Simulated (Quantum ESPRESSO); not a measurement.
System: ScCuO₂, space group R-3m (No. 166).

Input of the run:
```
&CONTROL
  calculation = 'scf'
  prefix = 'pwscf'
  outdir = './tmp'
  pseudo_dir = './pseudo'
  tprnfor = .true.
  tstress = .true.
  disk_io = 'nowf'
/
&SYSTEM
  ibrav = 0
  nat = 4
  ntyp = 3
  ecutwfc = 60
  ecutrho = 440
  nbnd = 25
  occupations = 'smearing'
  smearing = 'fd'
  degauss = 0.00367493
/
&ELECTRONS
  conv_thr = 8d-10
  electron_maxstep = 120
  mixing_beta = 0.5
/
ATOMIC_SPECIES
Cu    63.5460 Cu.paw.z_11.ld1.psl.v1.0.0-low.upf
Sc    44.9559 Sc_ONCV_PBE-1.0.oncvpsp.upf
O     15.9990 O.pbe-n-kjpaw_psl.0.1.UPF
CELL_PARAMETERS angstrom
   1.6077500000    0.9282348953    5.6963333333
  -1.6077500000    0.9282348953    5.6963333333
   0.0000000000   -1.8564697906    5.6963333333
ATOMIC_POSITIONS crystal
Cu     0.0000000000    0.0000000000    0.0000000000
Sc     0.5000000000    0.5000000000    0.5000000000
O      0.8948000000    0.8948000000    0.8948000000
O      0.1052000000    0.1052000000    0.1052000000
K_POINTS automatic
10 10 10 0 0 0
```

Run as:
```bash
OMP_NUM_THREADS=1 mpirun -n 2 pw.x -nk 2 -in pw.in > pw.out
```

Calculation (Quantum ESPRESSO 7.5): plane-wave DFT, no spin polarisation; energies at scaled volumes of the given cell, shape and fractions fixed, counted from the fit's minimum, third-order Birch-Murnaghan fit. Level: PBE.

k mesh 10×10×10; occupations Fermi–Dirac; smearing width 0.05 eV; potentials SSSP 1.3 efficiency PBE; wave cutoff 816.3 eV; density cutoff 5987 eV.

Predict the energy and pressure against volume. The volume takes the values 11.99, 12.24, 12.50, 12.75, 13.01, 13.26, 13.52 Å³/atom.

A third-order Birch–Murnaghan fit gives V0 = 13.04 Å³/atom, B0 = 143 GPa and B′ = 4.3. The energy is 44.45 meV/atom at volume 11.99 Å³/atom and 7.15 meV/atom at 13.52 Å³/atom; the lowest computed point is at volume 13.01 Å³/atom (0.05 meV/atom), in a single well. The pressure falls from 14.24 GPa at volume 11.99 Å³/atom to −4.94 GPa at 13.52 Å³/atom, and changes sign near 13.02 Å³/atom.

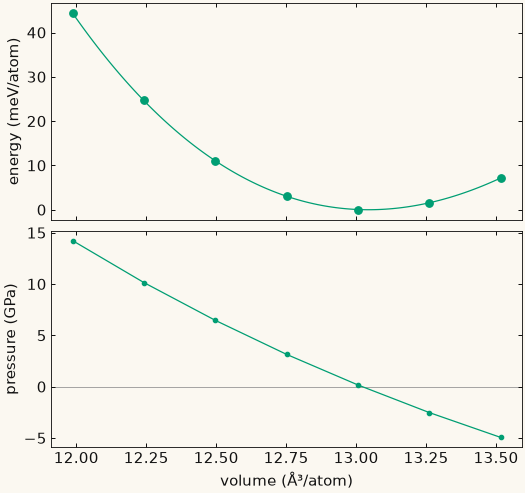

Keep in mind: the atomic fractions, and in a volume scan the shape, are frozen while scaling, which makes layered, chain and framework solids too stiff.

Cost: the PBE equation of state behind this (4 atoms in its input) took 19 min on 2 MPI ranks of Arm Neoverse V2. The host was shared with other jobs.
